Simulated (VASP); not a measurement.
## TaN: 7 runs along one coordinate

System: TaN (Fm-3m, 2 atoms in the cell).
Method: Kohn-Sham DFT of a periodic cell, PBE, VASP PAW PBE potentials, recommended, no spin polarisation (VASP 6.6.1).

The 7 runs differ only in the geometry, by an even scaling of the cell at fixed fractional positions. The structure derives from a Materials Project entry.

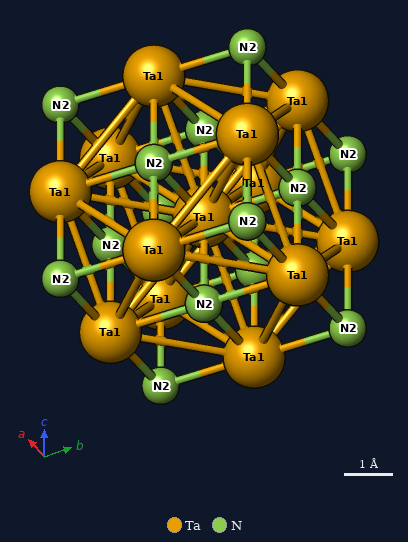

Figure 1. The structure of run 4 (ball-and-stick view of the cell 4 times as large as that of the calculation, set on its symmetry axes, seen at an oblique angle; atoms are numbered from 1 in the order of the input).

**INCAR of run 4**
```
PREC = Accurate ; ENCUT = 520
EDIFF = 1E-7 ; ISMEAR = -1
SIGMA = 0.05 ; LREAL = F
LASPH = T ; NELM = 80
ALGO = Normal ; ISIF = 2
LWAVE = F ; LCHARG = T
GGA = PE ; LELF = T
LVHAR = T ; NBANDS = 15
```

**KPOINTS of run 4**
```
regular mesh
0
Gamma
  10 10 10
```

**POSCAR of run 4**
```
TaN
1.0
    0.0000000000      2.2113230000      2.2113230000
    2.2113230000      0.0000000000      2.2113230000
    2.2113230000      2.2113230000      0.0000000000
Ta N
1 1
Direct
    0.5000000000      0.5000000000      0.5000000000
    0.0000000000      0.0000000000      0.0000000000
```

Command:
```bash
cat potpaw_PBE.64/Ta_pv/POTCAR potpaw_PBE.64/N/POTCAR > POTCAR
mpirun -np 1 vasp_std > vasp.out
```

Run 6 has the same physical settings and fractional positions; its lattice vectors (Å) are:
```
   0.000000    2.240423    2.240423
   2.240423    0.000000    2.240423
   2.240423    2.240423    0.000000
```

**Results, with one run withheld**

| run | volume per atom (Å³) | free energy per atom, from the lowest run given (meV) | pressure (GPa) |
| --- | --- | --- | --- |
| 1 | 10.164 | 42.84 | 22.74 |
| 2 | 10.381 | 17.89 | 14.10 |
| 3 | 10.597 | 4.00 | 6.36 |
| 4 | 10.813 | 0.00 | −0.58 |
| 5 | 11.030 | 4.87 | −6.79 |
| 6 | 11.246 | ? | ? |
| 7 | 11.462 | 37.63 | −17.35 |

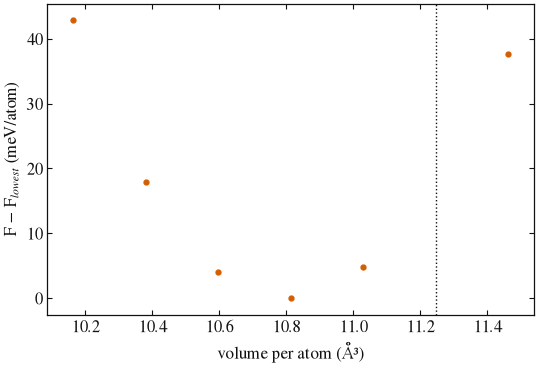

Figure 2. Free energy per atom of the runs given; the dotted line marks run 6.

What should run 6 give?

A cubic polynomial in V^(−2/3) (the Birch–Murnaghan form), fitted to the 6 runs given, misses them by at most 0.01 meV per atom. With x = V^(−2/3) − 0.20559 Å⁻², it reads F = 0.47753 + 1091.2 x + 5.9853e+05 x² + 5.0474e+05 x³ (meV per atom). At run 6 it gives 17.68 meV per atom, and the run itself gives 17.70. The slope of the fit gives a pressure −dF/dV of −12.25 GPa there, and the run prints −12.36 GPa. The two needn't agree exactly: the fit is approximate, and the printed stress carries an error of its own. The fit has its minimum at 10.799 Å³ per atom, where V d²F/dV² gives 330 GPa: the bulk modulus at this level, since symmetry fixes the shape and the positions.

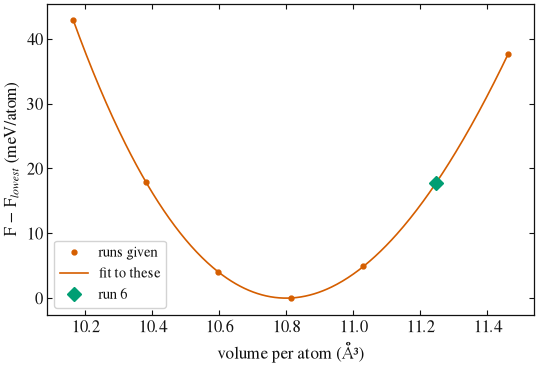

Figure 3. The fit and the withheld run.

**OSZICAR and lines of OUTCAR (run 6)**
```
N       E                     dE             d eps       ncg     rms          rms(c)
DAV:   1     0.882833714074E+02    0.88283E+02   -0.88321E+03  1410   0.112E+03
DAV:   2    -0.218669884236E+02   -0.11015E+03   -0.10418E+03  1760   0.297E+02
DAV:   3    -0.248333733557E+02   -0.29664E+01   -0.29499E+01  1522   0.452E+01
DAV:   4    -0.248471420373E+02   -0.13769E-01   -0.13766E-01  1879   0.324E+00
DAV:   5    -0.248472318847E+02   -0.89847E-04   -0.89848E-04  1536   0.238E-01    0.215E+01
DAV:   6    -0.219293697596E+02    0.29179E+01   -0.57266E+00  1671   0.261E+01    0.873E+00
DAV:   7    -0.218444491883E+02    0.84921E-01   -0.54525E-01  1529   0.616E+00    0.619E+00
DAV:   8    -0.218132417568E+02    0.31207E-01   -0.16808E-01  1599   0.358E+00    0.156E+00
DAV:   9    -0.218068214931E+02    0.64203E-02   -0.18159E-02  1648   0.112E+00    0.317E-01
DAV:  10    -0.218067905005E+02    0.30993E-04   -0.11993E-03  1676   0.322E-01    0.568E-02
DAV:  11    -0.218067691395E+02    0.21361E-04   -0.31099E-05  1599   0.669E-02    0.141E-02
DAV:  12    -0.218067698876E+02   -0.74810E-06   -0.21541E-06  1753   0.147E-02    0.766E-03
DAV:  13    -0.218067695280E+02    0.35959E-06   -0.25195E-07  1557   0.443E-03    0.137E-03
DAV:  14    -0.218067695326E+02   -0.46361E-08   -0.13120E-08   929   0.117E-03
   1 F= -.21806770E+02 E0= -.21803611E+02  d E =-.631644E-02
[... from OUTCAR:]
  free energy    TOTEN  =       -21.80676953 eV
  energy without entropy =      -21.80045309  energy(sigma->0) =      -21.80361131
 E-fermi :   8.9419     XC(G=0): -13.1295     alpha+bet :-14.5130
  free  energy   TOTEN  =       -21.8067695326 eV
  energy  without entropy=      -21.8004530926  energy(sigma->0) =      -21.80361131
```

Notes: Spin–orbit coupling is left out, which matters for Ta.

Wall-clock times with 2 atoms in the input: PBE equation of state (5 runs), 8.9 to 9.7 s each; PBE single point, 10 s. They ran on one MPI rank of Intel Xeon Platinum 8488C (Sapphire Rapids). Each time covers all that its run computed. The hosts were shared with other jobs.
